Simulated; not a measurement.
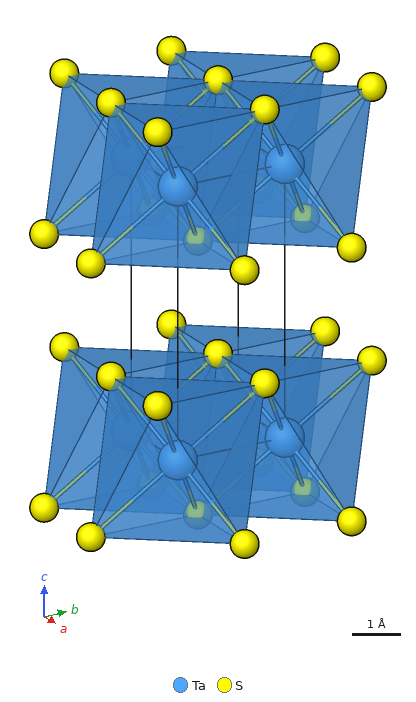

**Figure 1.** The input geometry (polyhedral view of the cell of the calculation, seen slightly off an axis; polyhedra are completed across the faces of the cell). An atom can appear more than once, as a periodic image.

# Run report: TaS₂, single-point calculation (part 1 of 2)

System: TaS₂ (P-3m1, 3 atoms in the cell).
Method: DFT, revPBE, plane waves, PAW, spin-polarised.

The structure derives from an entry of the Crystallography Open Database.

The input:
```yaml
crystal:
  lattice:
    - [3.336843277652, -8.077172464723e-33, 1.397434682478e-34]
    - [-1.668421638826, 2.889791046894, 4.233746809153e-19]
    - [2.444466285246e-34, 8.551588305677e-19, 5.906305133267]
  atoms:
    - { symbol: Ta, position: [-5.432982984228e-34, -1.009593366538e-33, -7.894078954067e-19], spin: 1.0 }
    - { symbol: S, position: [0.3333333333333, 0.6666666666667, 0.2617897482887] }
    - { symbol: S, position: [0.6666666666667, 0.3333333333333, 0.7382102517113] }
basis:
  ecutwfc: 420
  ecutrho_ratio: 4
kpoints:
  mp_grid: { grid: [8, 8, 4] }
hamiltonian:
  xc: revpbe
scf:
  occupations: { method: gaussian, width: 0.05 }
  algorithm: direct_min
output:
  forces: true
  stress: true
  write_density: true
  write_potential: true
  elf: true
  volumetric_format: npy
magnetization:
  spin_polarized: true
```

Run as:
```bash
dft run input.yaml --threads 4 --pin off --max-ram 8192MiB --backend cpu --events-out ev --progress --plain --runs-dir out
```

Log:
```
Engine: dft, aarch64-unknown-linux-gnu
Pseudopotentials: kind: paw
Pseudopotential: Ta, paw, valence charge 13, recommended cutoff 420 eV (normal), Ta.paw
Pseudopotential: S, paw, valence charge 6, recommended cutoff 420 eV (normal), S.paw
Functional definition: revPBE
  parameter kappa = 1.245
  parameter beta = 0.06672455060314922
  exchange = pbe_x(kappa = kappa, mu = beta*pi^2/3)
  correlation = pbe_c(beta = beta)
Crystal: 3 atoms, lattice volume = 56.953 Å³
Basis set: ecut = 420 eV, 1135 PW (Γ), exchange–correlation on 48×48×80 points (8 copies of the dense FFT grid, shifted against one another)
Bands: 17, of which v1, the nominal top of the filled ones, is band 13 counted from 1 (12 counted from 0)
Symmetry: 12 space group operations
Space group: P-3m1 (ITA 164), of the structure as read, at distance tolerance 3.8e-5 Å
Magnetic group: BNS 164.85 (UNI 1315), of the structure as read, at distance tolerance 3.8e-5 Å
k-points: 35 of 256
Non-local potential: Ta, projectors of the file, l = 0: 3, l = 1: 2, l = 2: 2, l = 3: 1
Non-local potential: S, projectors of the file, l = 0: 2, l = 1: 2, l = 2: 2
PAW form: soft (Blöchl's): semilocal exchange-correlation on the pseudo side does not see the compensation charge
PAW frozen core: Ta, regenerated for the run's functional, and the local potential with it (the file was generated under x = pbe(κ = 0.804, μ = 0.2195149727645171), c = pbe(β = 0.06672455060314922))
PAW frozen core: S, regenerated for the run's functional, and the local potential with it (the file was generated under x = pbe(κ = 0.804, μ = 0.2195149727645171), c = pbe(β = 0.06672455060314922))
PAW one-centre angular grid: Ta, 590 points (default); XC on 64 Gauss nodes
PAW one-centre angular grid: S, 110 points (default); XC on 64 Gauss nodes
Initial density: superposition of atomic densities (chi_scale 0.1, normalization cell, long waves kept (reshape's long-wave potential 0.04 eV rms))
Starting moments: Σ|m| = 1 μB on 1 of 3 sites
Initial wavefunctions: pseudopotential atomic-orbital guess
Functional: x = revpbe(κ = 1.245, μ = 0.2195149727645171), c = pbe(β = 0.06672455060314922)
iter 1 solved again at ethr=7.13e-3 eV; its pass at ethr=1.00e-1 eV (dr2=1.78e0 eV) is discarded
SCF iter   1: F=—  HF=-11753.811428 eV  |F-HF|=—  |Δ(HF+E_count)|=         —  Δρ=2.43e-2 (↑2.43e-2 ↓2.36e-2)  dr2=1.80e0  dr2_m=8.54e-2  M=0.250 μB ∫|m|=0.286 μB  β_m=0.30  ethr=7.13e-3  ⟨swp⟩=2.4  Hψ=5766  notcnv=0
Mixer restart at iter 1: flushing history
preconditioner: auto → Kerker (q_TF=auto, 2.378 Å⁻¹)  [metal: Δε(μ)=0.012 eV  Ē_g=9.029 eV  σ=0.050 eV  W_gap=0.13  n_scr=10 (ndim 8)  ℏωp=20.3 eV  f_vac=0.000  D(μ)=1.60/eV (n_scr^D=10)]
spin=Collinear: Kerker preconditioning applied to the charge; magnetization (m = ρ↑ − ρ↓) channel mixes plain (no charge-response kernel on spin).
SCF iter   2: F=—  HF=-11753.571658 eV  |F-HF|=—  |Δ(HF+E_count)|=   2.40e-1  Δρ=1.83e-2 (↑1.80e-2 ↓1.83e-2)  dr2=1.25e0  dr2_m=4.28e-2  M=0.248 μB ∫|m|=0.277 μB  β_m=0.65  ethr=7.13e-3  ⟨swp⟩=2.0  Hψ=2380  notcnv=0
iter 3 solved again at ethr=2.80e-4 eV; its pass at ethr=5.01e-3 eV (dr2=7.00e-2 eV) is discarded
SCF iter   3: F=—  HF=-11753.248215 eV  |F-HF|=—  |Δ(HF+E_count)|=   3.23e-1  Δρ=4.75e-3 (↑4.35e-3 ↓4.75e-3)  dr2=7.03e-2  dr2_m=3.02e-4  M=0.160 μB ∫|m|=0.165 μB  β_m=0.82  ethr=2.80e-4  ⟨swp⟩=3.0  Hψ=5571  notcnv=0  defer=10
SCF iter   4: F=—  HF=-11753.246674 eV  |F-HF|=—  |Δ(HF+E_count)|=   1.54e-3  Δρ=1.62e-3 (↑1.62e-3 ↓1.61e-3)  dr2=2.05e-2  dr2_m=1.06e-4  M=0.128 μB ∫|m|=0.130 μB  ethr=2.80e-4  ⟨swp⟩=2.7  Hψ=2463  notcnv=0  defer=8
Mixer restart at iter 4: flushing history
SCF iter   5: F=—  HF=-11753.254113 eV  |F-HF|=—  |Δ(HF+E_count)|=   7.44e-3  Δρ=1.54e-3 (↑1.37e-3 ↓1.54e-3)  dr2=9.49e-3  dr2_m=2.37e-5  M=0.111 μB ∫|m|=0.113 μB  ethr=8.19e-5  ⟨swp⟩=3.7  Hψ=3188  notcnv=0  defer=4
SCF iter   6: F=—  HF=-11753.251077 eV  |F-HF|=—  |Δ(HF+E_count)|=   3.04e-3  Δρ=4.67e-4 (↑3.80e-4 ↓4.67e-4)  dr2=1.32e-3  dr2_m=1.76e-5  M=0.106 μB ∫|m|=0.107 μB  ethr=3.79e-5  ⟨swp⟩=2.9  Hψ=2329  notcnv=0
SCF iter   7: F=—  HF=-11753.250938 eV  |F-HF|=—  |Δ(HF+E_count)|=   1.39e-4  Δρ=2.19e-4 (↑1.29e-4 ↓2.19e-4)  dr2=3.90e-5  dr2_m=1.09e-5  M=0.094 μB ∫|m|=0.095 μB  ethr=5.28e-6  ⟨swp⟩=2.2  Hψ=2098  notcnv=0
SCF iter   8: F=—  HF=-11753.251012 eV  |F-HF|=—  |Δ(HF+E_count)|=   7.43e-5  Δρ=7.06e-5 (↑7.06e-5 ↓5.75e-5)  dr2=2.30e-6  dr2_m=1.77e-6  M=0.060 μB ∫|m|=0.061 μB  ethr=1.56e-7  ⟨swp⟩=3.7  Hψ=2904  notcnv=0
Mixer restart at iter 8: flushing history
SCF iter   9: F=—  HF=-11753.251047 eV  |F-HF|=—  |Δ(HF+E_count)|=   3.49e-5  Δρ=2.50e-5 (↑2.03e-5 ↓2.50e-5)  dr2=7.40e-7  dr2_m=1.44e-7  M=0.016 μB ∫|m|=0.016 μB  ethr=9.21e-9  ⟨swp⟩=4.5  Hψ=3505  notcnv=0
Mixer restart at iter 9: flushing history
SCF iter  10: F=—  HF=-11753.251048 eV  |F-HF|=—  |Δ(HF+E_count)|=   9.16e-7  Δρ=1.47e-5 (↑1.47e-5 ↓9.56e-6)  dr2=3.22e-7  dr2_m=3.78e-8  M=0.011 μB ∫|m|=0.011 μB  ethr=2.96e-9  ⟨swp⟩=4.0  Hψ=3243  notcnv=0
SCF iter  11: F=—  HF=-11753.251049 eV  |F-HF|=—  |Δ(HF+E_count)|=   6.68e-7  Δρ=1.05e-5 (↑6.39e-6 ↓1.05e-5)  dr2=2.13e-7  dr2_m=1.39e-8  M=0.005 μB ∫|m|=0.005 μB  ethr=1.29e-9  ⟨swp⟩=4.0  Hψ=3263  notcnv=0
SCF iter  12: F=—  HF=-11753.251049 eV  |F-HF|=—  |Δ(HF+E_count)|=   2.27e-8  Δρ=4.24e-6 (↑3.05e-6 ↓4.24e-6)  dr2=7.52e-9  dr2_m=6.31e-9  M=0.005 μB ∫|m|=0.005 μB  ethr=8.51e-10  ⟨swp⟩=2.0  Hψ=2074  notcnv=0
SCF iter  13: F=—  HF=-11753.251049 eV  |F-HF|=—  |Δ(HF+E_count)|=   1.67e-7  Δρ=2.21e-6 (↑2.21e-6 ↓2.02e-6)  dr2=8.59e-9  dr2_m=9.00e-10  M=0.002 μB ∫|m|=0.002 μB  ethr=3.01e-11  ⟨swp⟩=4.8  Hψ=3668  notcnv=0
SCF iter  14: F=-11753.251049 eV  HF=-11753.251049 eV  |F-HF|=5.62e-10  |Δ(HF+E_count)|=   1.80e-8  Δρ=5.05e-7 (↑4.20e-7 ↓5.05e-7)  dr2=7.05e-10  dr2_m=1.62e-11  M=0.000 μB ∫|m|=0.000 μB  ethr=3.01e-11  ⟨swp⟩=3.3  Hψ=2802  notcnv=0
SCF iter  15: F=-11753.251049 eV  HF=-11753.251049 eV  |F-HF|=6.20e-10  |Δ(HF+E_count)|=  1.82e-11  Δρ=5.29e-7 (↑4.30e-7 ↓5.29e-7)  dr2=7.70e-10  dr2_m=1.61e-11  M=0.000 μB ∫|m|=0.000 μB  ethr=2.82e-12  ⟨swp⟩=4.3  Hψ=3529  notcnv=0
SCF 1 converged in 15 iterations: F = -11753.251049 eV  dr2 = 7.70e-10
  Residual-converged pass: ⟨swp⟩=5.0  Hψ=4061  notcnv=0  max |occ|·‖R‖ = 9.8e-9 eV (tolerance 1.0e-8 eV)  dr2=7.82e-10  dr2_m=1.60e-11  dr2_onsite=1.91e-11  max |Δocc| = 2.9e-9
  greatest PAW one-centre occupation: 0.999 electrons in one spin orbital (limit 2), on the Ta atom at site 0 (counted from 0), in its partial waves of l = 0
```

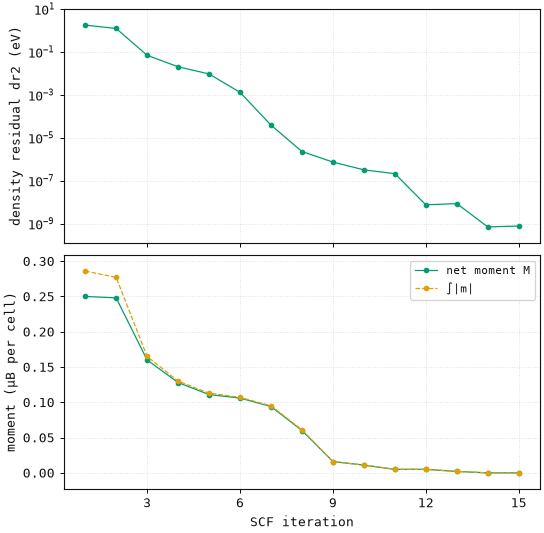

**Figure 2.** Convergence of the self-consistent field: density residual dr2 and magnetic moment against the SCF iteration. The residual falls almost steadily, with no more than small rises. The net moment goes from 0.2 to 0.0 μB per cell, and ∫|m| falls to zero.

```
WARN: the starting moments were not kept: the SCF closed with an absolute magnetisation of 9.6e-5 μB, where they sum to 1 μB in size (1 site). That is at most 0.1 of that sum. Measured as dr2_m measures the in/out step, that magnetisation stands 1.1e-9 eV from none, at or under the dr2_threshold of 1.0e-7 eV: it is no larger than a step whose dr2_m would equal this threshold. The system may hold no moment; this SCF shows only that its start led to no more than that. To try another start: raise the starting moments (crystal.atoms[].spin, magnetization.per_species, magnetization.initial_magnetization, or on a non-collinear deck that types none of these the spinor_matrix: blocks that start its atoms; where the total moment is fixed, keep their sum and leave initial_magnetization as it is; typed ones take the place of any that the run laid by itself, positive ones on a crystal's lanthanoids without a Hubbard term where scf.initial_density.shell_occupations: [] is typed) or, if the notice of its spin-set hold's release reads "site moments contracting" or "site moments show no strong build", lengthen the hold (scf.mixing.spin_hold: { on: { confirm: 4 } }). Each may lead to a state that holds a moment. A second SCF, from the converged charge density, with the starting moments and any scf.initial_density.shell_occupations laid on it anew, would have followed, and was not run: the deck does not ask for one (magnetization.retry_lost_moments is false, the default). To let it run, set magnetization.retry_lost_moments: true and run the deck again, where that key's refused combinations let it; where memory then withholds it, that run's warning says so.
SCF converged after 15 iterations
Stability not told: the lowest value that the SCF's own minimisation read on its close, 5.8e-2 (residual 3.2e-5), is positive but too near zero to vouch for directions that it does not look along: no lower mode is shown, and none is ruled out
Magnetization: 0.0001 μB (12.5000 up, 12.5000 down)
Absolute magnetization: 0.0001 μB (∫|ρ↑−ρ↓|, with the PAW one-centre terms)
Spin contamination: 0.0000 ħ² per cell (⟨S²⟩ above its minimum at these occupations)
Per-site moments (μB) at R_I (Å): [(4.086144845259638e-5, 1.0189896806953966), (8.084326772598483e-6, 1.0189896806953966), (8.084326772579194e-6, 1.0189896806953966)]
Free energy (F): -11753.251049 eV
Harris-Foulkes:  -11753.251049 eV  (|F-HF|=6.20e-10)
Internal energy: -11753.246499 eV  (E = F + TS)
E sigma→0 (E₀):  -11753.248774 eV
Entropy (-TS):   -0.004549 eV (-1.516 meV/atom)
Fermi energy:    10.769466 eV
--- Per-component energies (eV) ---
  E_band       = -182.108100
  E_kinetic    = 580.564434
  E_local      = -1348.932070  (includes V_loc(G=0)·N_el)
  E_nonlocal   = 69.869372
  E_hartree    = 509.009802
  E_xc         = -413.964941
  E_vxc        = -379.794438  (∫ρ·V_xc dr)
  E_paw        = -9610.505248  (= ΣΔE_a)
  E_vpaw       = -121.835284  (= ΣTr[D̂ρ^β])
  E_aug_tail   = 0.000150  (compensation charges beyond the density's cutoff)
  E_ewald      = -1539.213698
  E_core_change = -0.074300  (= ΣΔE_core)
  E_smearing   = -0.004549  (= −TS)
  E_closure    = -0.000000  (closes the sum)
  Σ components = -11753.251049   (vs F -11753.251049, Δ=0.00e0)
--- Forces (eV/Å), atoms counted from 1 ---
  atom   1  Ta     0.00000000     0.00000000     0.00000000
  atom   2  S     -0.00000000     0.00000000     0.04000867
  atom   3  S      0.00000000     0.00000000    -0.04000867
  max |Σ_I F_I| component: 5.26e-31 eV/Å
```

The run behind this (3 atoms in its input) took 7 s of wall time on 4 threads of Arm Neoverse V2, with a peak memory of 0.43 GiB. The host was shared with other jobs. The program was a development build.
